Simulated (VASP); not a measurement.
Geometry relaxation, with input and output: MgSc2Se4 (part 3 of 3)

MgSc2Se4 (14 atoms in the cell); Kohn-Sham DFT of a periodic cell, LDA, VASP PAW LDA potentials, recommended, no spin polarisation (VASP 6.6.1); cutoff 600 eV, 4×4×4 k-mesh, Gaussian smearing of 0.03 eV. The structure derives from a Materials Project entry.

Geometry of the input (Å; fractional positions):
```
-0.0000  5.4910  5.4910
5.4910  -0.0000  5.4910
5.4910  5.4910  -0.0000
Mg 0.2500  0.2500  0.2500
Mg 1.0000  1.0000  1.0000
Sc 0.1250  0.6250  0.6250
Sc 0.6250  0.1250  0.6250
Sc 0.6250  0.6250  0.1250
Sc 0.6250  0.6250  0.6250
Se 0.8520  0.3827  0.3827
Se 0.3827  0.8520  0.3827
Se 0.3827  0.3827  0.8520
Se 0.3827  0.3827  0.3827
Se 0.3980  0.8673  0.8673
Se 0.8673  0.3980  0.8673
Se 0.8673  0.8673  0.3980
Se 0.8673  0.8673  0.8673
```

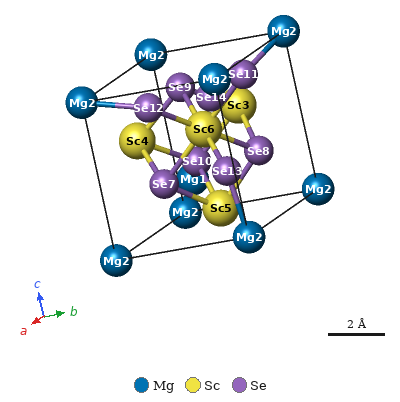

*The geometry at step 2 of the log (ball-and-stick view of the cell of the calculation, seen slightly off an axis; atoms are numbered from 1 in the order of the input).*

Parts of OUTCAR, continued:
```
 k-point     4 :       0.2500    0.2500    0.0000
  band No.  band energies     occupation
      1     -45.9457      2.00000
      2     -45.9417      2.00000
      3     -45.9409      2.00000
      4     -45.9409      2.00000
      5     -25.0188      2.00000
      6     -24.9708      2.00000
      7     -24.9594      2.00000
      8     -24.9593      2.00000
      9     -24.9139      2.00000
     10     -24.9117      2.00000
     11     -24.9097      2.00000
     12     -24.9097      2.00000
     13     -24.9092      2.00000
     14     -24.8920      2.00000
     15     -24.8914      2.00000
     16     -24.8914      2.00000
     17      -9.9848      2.00000
     18      -9.2452      2.00000
     19      -9.1604      2.00000
     20      -9.1060      2.00000
     21      -9.1060      2.00000
     22      -9.0889      2.00000
     23      -8.9855      2.00000
     24      -8.9855      2.00000
     25      -1.9374      2.00000
     26      -1.3936      2.00000
     27      -1.1456      2.00000
     28      -1.1069      2.00000
     29      -1.1069      2.00000
     30      -0.4861      2.00000
     31      -0.3635      2.00000
     32       0.1756      2.00000
     33       0.5641      2.00000
     34       0.5641      2.00000
     35       0.7155      2.00000
     36       0.7174      2.00000
     37       0.7656      2.00000
     38       0.8651      2.00000
     39       0.8651      2.00000
     40       1.1905      2.00000
     41       1.1905      2.00000
     42       1.2015      2.00000
     43       1.2834      2.00000
     44       1.6764      2.00000
     45       1.6764      2.00000
     46       1.7790      2.00000
     47       2.3962      2.00000
     48       2.3962      2.00000
     49       3.9619      0.00000
     50       4.4478      0.00000
     51       4.4675      0.00000
     52       4.6529      0.00000
     53       5.1037      0.00000
     54       5.1037      0.00000
     55       5.4541      0.00000
     56       5.5021      0.00000
     57       5.5240      0.00000

 k-point     5 :       0.5000    0.2500    0.0000
  band No.  band energies     occupation
      1     -45.9447      2.00000
      2     -45.9427      2.00000
      3     -45.9409      2.00000
      4     -45.9409      2.00000
      5     -25.0058      2.00000
      6     -24.9793      2.00000
      7     -24.9562      2.00000
      8     -24.9551      2.00000
      9     -24.9187      2.00000
     10     -24.9137      2.00000
     11     -24.9120      2.00000
     12     -24.9064      2.00000
     13     -24.9049      2.00000
     14     -24.8974      2.00000
     15     -24.8969      2.00000
     16     -24.8913      2.00000
     17      -9.7593      2.00000
     18      -9.4599      2.00000
     19      -9.2689      2.00000
     20      -9.1539      2.00000
     21      -9.1191      2.00000
     22      -9.0069      2.00000
     23      -8.9818      2.00000
     24      -8.9749      2.00000
     25      -1.4630      2.00000
     26      -1.1901      2.00000
     27      -0.9187      2.00000
     28      -0.7289      2.00000
     29      -0.6038      2.00000
     30      -0.3464      2.00000
     31      -0.3227      2.00000
     32      -0.2752      2.00000
     33       0.1410      2.00000
     34       0.1745      2.00000
     35       0.3898      2.00000
     36       0.6030      2.00000
     37       0.6250      2.00000
     38       0.8147      2.00000
     39       0.8293      2.00000
     40       0.9478      2.00000
     41       1.0062      2.00000
     42       1.0344      2.00000
     43       1.1261      2.00000
     44       1.5054      2.00000
     45       1.6592      2.00000
     46       1.8348      2.00000
     47       1.9266      2.00000
     48       2.2217      2.00000
     49       4.3661      0.00000
     50       4.6564      0.00000
     51       4.7821      0.00000
     52       4.9128      0.00000
     53       5.0674      0.00000
     54       5.1770      0.00000
     55       5.3101      0.00000
     56       5.3541      0.00000
     57       5.5096      0.00000

 k-point     6 :      -0.2500    0.2500    0.0000
  band No.  band energies     occupation
      1     -45.9451      2.00000
      2     -45.9423      2.00000
      3     -45.9409      2.00000
      4     -45.9409      2.00000
      5     -25.0112      2.00000
      6     -24.9744      2.00000
      7     -24.9587      2.00000
      8     -24.9563      2.00000
      9     -24.9181      2.00000
     10     -24.9129      2.00000
     11     -24.9119      2.00000
     12     -24.9057      2.00000
     13     -24.9052      2.00000
     14     -24.8983      2.00000
     15     -24.8946      2.00000
     16     -24.8903      2.00000
     17      -9.8481      2.00000
     18      -9.3799      2.00000
     19      -9.2746      2.00000
     20      -9.1293      2.00000
     21      -9.0990      2.00000
     22      -9.0047      2.00000
     23      -8.9922      2.00000
     24      -8.9755      2.00000
     25      -1.6476      2.00000
     26      -1.2860      2.00000
     27      -1.0034      2.00000
     28      -0.7674      2.00000
     29      -0.7335      2.00000
     30      -0.4506      2.00000
     31      -0.3608      2.00000
     32      -0.3137      2.00000
     33       0.2257      2.00000
     34       0.3120      2.00000
     35       0.6205      2.00000
     36       0.7769      2.00000
     37       0.7962      2.00000
     38       0.8175      2.00000
     39       0.8495      2.00000
     40       0.9411      2.00000
     41       0.9412      2.00000
     42       1.0606      2.00000
     43       1.2997      2.00000
     44       1.4737      2.00000
     45       1.7327      2.00000
     46       1.8267      2.00000
     47       1.9726      2.00000
     48       2.3923      2.00000
     49       4.4621      0.00000
     50       4.5127      0.00000
     51       4.6465      0.00000
     52       4.8957      0.00000
     53       4.9586      0.00000
     54       5.0665      0.00000
     55       5.2094      0.00000
     56       5.4505      0.00000
     57       5.5622      0.00000

 k-point     7 :       0.5000    0.5000    0.0000
  band No.  band energies     occupation
      1     -45.9437      2.00000
      2     -45.9437      2.00000
      3     -45.9409      2.00000
      4     -45.9409      2.00000
      5     -24.9926      2.00000
      6     -24.9926      2.00000
      7     -24.9533      2.00000
      8     -24.9533      2.00000
      9     -24.9152      2.00000
     10     -24.9152      2.00000
     11     -24.9132      2.00000
     12     -24.9132      2.00000
     13     -24.9006      2.00000
     14     -24.9006      2.00000
     15     -24.8940      2.00000
     16     -24.8940      2.00000
     17      -9.5999      2.00000
     18      -9.5999      2.00000
     19      -9.1774      2.00000
     20      -9.1774      2.00000
     21      -9.1381      2.00000
     22      -9.1381      2.00000
     23      -8.9582      2.00000
     24      -8.9582      2.00000
     25      -1.1939      2.00000
     26      -1.1939      2.00000
     27      -0.7493      2.00000
     28      -0.7493      2.00000
     29      -0.5182      2.00000
     30      -0.5182      2.00000
     31       0.1425      2.00000
     32       0.1425      2.00000
     33       0.1581      2.00000
     34       0.1581      2.00000
     35       0.3179      2.00000
     36       0.3179      2.00000
     37       0.3599      2.00000
     38       0.3599      2.00000
     39       0.6137      2.00000
     40       0.6137      2.00000
     41       1.1637      2.00000
     42       1.1637      2.00000
     43       1.2465      2.00000
     44       1.2465      2.00000
     45       1.6870      2.00000
     46       1.6870      2.00000
     47       2.0579      2.00000
     48       2.0579      2.00000
     49       4.2866      0.00000
     50       4.2866      0.00000
     51       5.1521      0.00000
     52       5.1521      0.00000
     53       5.3000      0.00000
     54       5.3000      0.00000
     55       5.3915      0.00000
     56       5.3915      0.00000
     57       5.5305      0.00000

 k-point     8 :      -0.2500    0.5000    0.2500
  band No.  band energies     occupation
      1     -45.9437      2.00000
      2     -45.9437      2.00000
      3     -45.9409      2.00000
      4     -45.9409      2.00000
      5     -24.9924      2.00000
      6     -24.9924      2.00000
      7     -24.9538      2.00000
      8     -24.9538      2.00000
      9     -24.9179      2.00000
     10     -24.9179      2.00000
     11     -24.9087      2.00000
     12     -24.9087      2.00000
     13     -24.9010      2.00000
     14     -24.9010      2.00000
     15     -24.8951      2.00000
     16     -24.8951      2.00000
     17      -9.5673      2.00000
     18      -9.5673      2.00000
     19      -9.3083      2.00000
     20      -9.3083      2.00000
     21      -9.0152      2.00000
     22      -9.0152      2.00000
     23      -8.9821      2.00000
     24      -8.9821      2.00000
     25      -1.0102      2.00000
     26      -1.0102      2.00000
     27      -0.9846      2.00000
     28      -0.9846      2.00000
     29      -0.3235      2.00000
     30      -0.3235      2.00000
     31      -0.1120      2.00000
     32      -0.1120      2.00000
     33      -0.0298      2.00000
     34      -0.0298      2.00000
     35       0.1685      2.00000
     36       0.1685      2.00000
     37       0.7124      2.00000
     38       0.7124      2.00000
     39       0.8692      2.00000
     40       0.8692      2.00000
     41       1.1797      2.00000
     42       1.1797      2.00000
     43       1.1946      2.00000
     44       1.1946      2.00000
     45       1.6603      2.00000
     46       1.6603      2.00000
     47       1.8888      2.00000
     48       1.8888      2.00000
     49       4.7357      0.00000
     50       4.7357      0.00000
     51       4.7563      0.00000
     52       4.7563      0.00000
     53       5.2519      0.00000
     54       5.2519      0.00000
     55       5.3414      0.00000
     56       5.3414      0.00000
     57       5.6846      0.00000

------------------------ aborting loop because EDIFF is reached ----------------------------------------

  FORCE on cell =-STRESS in cart. coord.  units (eV):
  Direction    XX          YY          ZZ          XY          YZ          ZX
  --------------------------------------------------------------------------------------
  -------------------------------------------------------------------------------------
  Total        0.0022616      0.0022616      0.0022616      0.0000000      0.0000000      0.0000000
  in kB        0.0109544      0.0109544      0.0109544      0.0000000      0.0000000      0.0000000
  external PRESSURE =       0.0109544 kB  Pullay stress =       0.0000000 kB

 VOLUME and BASIS-vectors are now :
 -----------------------------------------------------------------------------
  energy-cutoff  :      600.00
  volume of cell :      330.77
      direct lattice vectors                 reciprocal lattice vectors
     0.000000000  5.489070885  5.489070885    -0.091090097  0.091090097  0.091090097
     5.489070885 -0.000000000  5.489070885     0.091090097 -0.091090097  0.091090097
     5.489070885  5.489070885 -0.000000000     0.091090097  0.091090097 -0.091090097

 POSITION                                       TOTAL-FORCE (eV/Angst)
 -----------------------------------------------------------------------------------
      2.74454      2.74454      2.74454        -0.000000     -0.000000     -0.000000
     10.97814     10.97814     10.97814        -0.000000     -0.000000     -0.000000
      6.86134      4.11680      4.11680        -0.000000     -0.000000     -0.000000
      4.11680      6.86134      4.11680        -0.000000     -0.000000     -0.000000
      4.11680      4.11680      6.86134        -0.000000     -0.000000     -0.000000
      6.86134      6.86134      6.86134        -0.000000     -0.000000     -0.000000
      4.20043      6.77771      6.77771        -0.001551      0.001551      0.001551
      6.77771      4.20043      6.77771         0.001551     -0.001551      0.001551
      6.77771      6.77771      4.20043         0.001551      0.001551     -0.001551
      4.20043      4.20043      4.20043        -0.001551     -0.001551     -0.001551
      9.52225      6.94497      6.94497         0.001551     -0.001551     -0.001551
      6.94497      9.52225      6.94497        -0.001551      0.001551     -0.001551
      6.94497      6.94497      9.52225        -0.001551     -0.001551      0.001551
      9.52225      9.52225      9.52225         0.001551      0.001551      0.001551
 -----------------------------------------------------------------------------------
    total drift:                                0.000000      0.000000      0.000000

  FREE ENERGIE OF THE ION-ELECTRON SYSTEM (eV)
  ---------------------------------------------------
  free  energy   TOTEN  =       -86.1423943478 eV

  energy  without entropy=      -86.1423943478  energy(sigma->0) =      -86.14239435

 reached required accuracy - stopping structural energy minimisation
```

CONTCAR:
```
MgSc2Se4
   1.00000000000000
     0.0000000000000000    5.4890708854772443    5.4890708854772443
     5.4890708854772443   -0.0000000000000000    5.4890708854772443
     5.4890708854772443    5.4890708854772443   -0.0000000000000000
  Mg              Sc              Se
     2     4     8
Direct
     0.2500000000000000    0.2500000000000000    0.2500000000000000
     1.0000000000000000    1.0000000000000000    1.0000000000000000
     0.1250000000000000    0.6250000000000000    0.6250000000000000
     0.6250000000000000    0.1250000000000000    0.6250000000000000
     0.6250000000000000    0.6250000000000000    0.1250000000000000
     0.6250000000000000    0.6250000000000000    0.6250000000000000
     0.8521467082559822    0.3826177672480111    0.3826177672480111
     0.3826177672480111    0.8521467082559822    0.3826177672480111
     0.3826177672480111    0.3826177672480111    0.8521467082559822
     0.3826177672480111    0.3826177672480111    0.3826177672480111
     0.3978532917440180    0.8673822327519890    0.8673822327519890
     0.8673822327519890    0.3978532917440180    0.8673822327519890
     0.8673822327519890    0.8673822327519890    0.3978532917440180
     0.8673822327519890    0.8673822327519890    0.8673822327519890

  0.00000000E+00  0.00000000E+00  0.00000000E+00
  0.00000000E+00  0.00000000E+00  0.00000000E+00
  0.00000000E+00  0.00000000E+00  0.00000000E+00
  0.00000000E+00  0.00000000E+00  0.00000000E+00
  0.00000000E+00  0.00000000E+00  0.00000000E+00
  0.00000000E+00  0.00000000E+00  0.00000000E+00
  0.00000000E+00  0.00000000E+00  0.00000000E+00
  0.00000000E+00  0.00000000E+00  0.00000000E+00
  0.00000000E+00  0.00000000E+00  0.00000000E+00
  0.00000000E+00  0.00000000E+00  0.00000000E+00
  0.00000000E+00  0.00000000E+00  0.00000000E+00
  0.00000000E+00  0.00000000E+00  0.00000000E+00
  0.00000000E+00  0.00000000E+00  0.00000000E+00
  0.00000000E+00  0.00000000E+00  0.00000000E+00
```

Trajectory as extended XYZ (Å, eV, eV/Å), 4 frames, from step=0 to step=3:
```
14
Lattice="0.0000 5.4910 5.4910 5.4910 0.0000 5.4910 5.4910 5.4910 0.0000" Properties=species:S:1:pos:R:3:forces:R:3 step=0 energy=-86.14230
Mg    2.7455    2.7455    2.7455    0.0000   0.0000   0.0000
Mg    0.0000    0.0000    0.0000    0.0000   0.0000   0.0000
Sc    6.8638    4.1183    4.1183    0.0000   0.0000   0.0000
Sc    4.1183    6.8638    4.1183    0.0000   0.0000   0.0000
Sc    4.1183    4.1183    6.8638    0.0000   0.0000   0.0000
Sc    6.8638    6.8638    6.8638    0.0000   0.0000   0.0000
Se    4.2023    6.7797    6.7797   -0.0042   0.0042   0.0042
Se    6.7797    4.2023    6.7797    0.0042  -0.0042   0.0042
Se    6.7797    6.7797    4.2023    0.0042   0.0042  -0.0042
Se    4.2023    4.2023    4.2023   -0.0042  -0.0042  -0.0042
Se    9.5252    6.9478    6.9478    0.0042  -0.0042  -0.0042
Se    6.9478    9.5252    6.9478   -0.0042   0.0042  -0.0042
Se    6.9478    6.9478    9.5252   -0.0042  -0.0042   0.0042
Se    9.5252    9.5252    9.5252    0.0042   0.0042   0.0042
14
Lattice="-0.0000 5.4885 5.4885 5.4885 -0.0000 5.4885 5.4885 5.4885 -0.0000" Properties=species:S:1:pos:R:3:forces:R:3 step=1 energy=-86.14237
Mg    2.7443    2.7443    2.7443    0.0000   0.0000   0.0000
Mg   10.9771   10.9771   10.9771    0.0000   0.0000   0.0000
Sc    6.8607    4.1164    4.1164    0.0000   0.0000   0.0000
Sc    4.1164    6.8607    4.1164    0.0000   0.0000   0.0000
Sc    4.1164    4.1164    6.8607    0.0000   0.0000   0.0000
Sc    6.8607    6.8607    6.8607    0.0000   0.0000   0.0000
Se    4.2002    6.7769    6.7769   -0.0048   0.0048   0.0048
Se    6.7769    4.2002    6.7769    0.0048  -0.0048   0.0048
Se    6.7769    6.7769    4.2002    0.0048   0.0048  -0.0048
Se    4.2002    4.2002    4.2002   -0.0048  -0.0048  -0.0048
Se    9.5211    6.9445    6.9445    0.0048  -0.0048  -0.0048
Se    6.9445    9.5211    6.9445   -0.0048   0.0048  -0.0048
Se    6.9445    6.9445    9.5211   -0.0048  -0.0048   0.0048
Se    9.5211    9.5211    9.5211    0.0048   0.0048   0.0048
14
Lattice="-0.0000 5.4891 5.4891 5.4891 -0.0000 5.4891 5.4891 5.4891 -0.0000" Properties=species:S:1:pos:R:3:forces:R:3 step=2 energy=-86.14238
Mg    2.7445    2.7445    2.7445    0.0000   0.0000   0.0000
Mg    0.0000    0.0000    0.0000    0.0000   0.0000   0.0000
Sc    6.8614    4.1168    4.1168    0.0000   0.0000   0.0000
Sc    4.1168    6.8614    4.1168    0.0000   0.0000   0.0000
Sc    4.1168    4.1168    6.8614    0.0000   0.0000   0.0000
Sc    6.8614    6.8614    6.8614    0.0000   0.0000   0.0000
Se    4.2007    6.7775    6.7775   -0.0046   0.0046   0.0046
Se    6.7775    4.2007    6.7775    0.0046  -0.0046   0.0046
Se    6.7775    6.7775    4.2007    0.0046   0.0046  -0.0046
Se    4.2007    4.2007    4.2007   -0.0046  -0.0046  -0.0046
Se    9.5221    6.9452    6.9452    0.0046  -0.0046  -0.0046
Se    6.9452    9.5221    6.9452   -0.0046   0.0046  -0.0046
Se    6.9452    6.9452    9.5221   -0.0046  -0.0046   0.0046
Se    9.5221    9.5221    9.5221    0.0046   0.0046   0.0046
14
Lattice="0.0000 5.4891 5.4891 5.4891 -0.0000 5.4891 5.4891 5.4891 -0.0000" Properties=species:S:1:pos:R:3:forces:R:3 step=3 energy=-86.14239
Mg    2.7445    2.7445    2.7445    0.0000   0.0000   0.0000
Mg   10.9781   10.9781   10.9781    0.0000   0.0000   0.0000
Sc    6.8613    4.1168    4.1168    0.0000   0.0000   0.0000
Sc    4.1168    6.8613    4.1168    0.0000   0.0000   0.0000
Sc    4.1168    4.1168    6.8613    0.0000   0.0000   0.0000
Sc    6.8613    6.8613    6.8613    0.0000   0.0000   0.0000
Se    4.2004    6.7777    6.7777   -0.0016   0.0016   0.0016
Se    6.7777    4.2004    6.7777    0.0016  -0.0016   0.0016
Se    6.7777    6.7777    4.2004    0.0016   0.0016  -0.0016
Se    4.2004    4.2004    4.2004   -0.0016  -0.0016  -0.0016
Se    9.5222    6.9450    6.9450    0.0016  -0.0016  -0.0016
Se    6.9450    9.5222    6.9450   -0.0016   0.0016  -0.0016
Se    6.9450    6.9450    9.5222   -0.0016  -0.0016   0.0016
Se    9.5222    9.5222    9.5222    0.0016   0.0016   0.0016
```

Timing: the LDA cell relaxation behind this (14 atoms in its input) took 2.4 min (wall time) on 4 MPI ranks of Intel Xeon 6975P-C (Granite Rapids). Command: `mpirun -np 4 vasp_std > vasp.out`. The host was shared with other jobs.
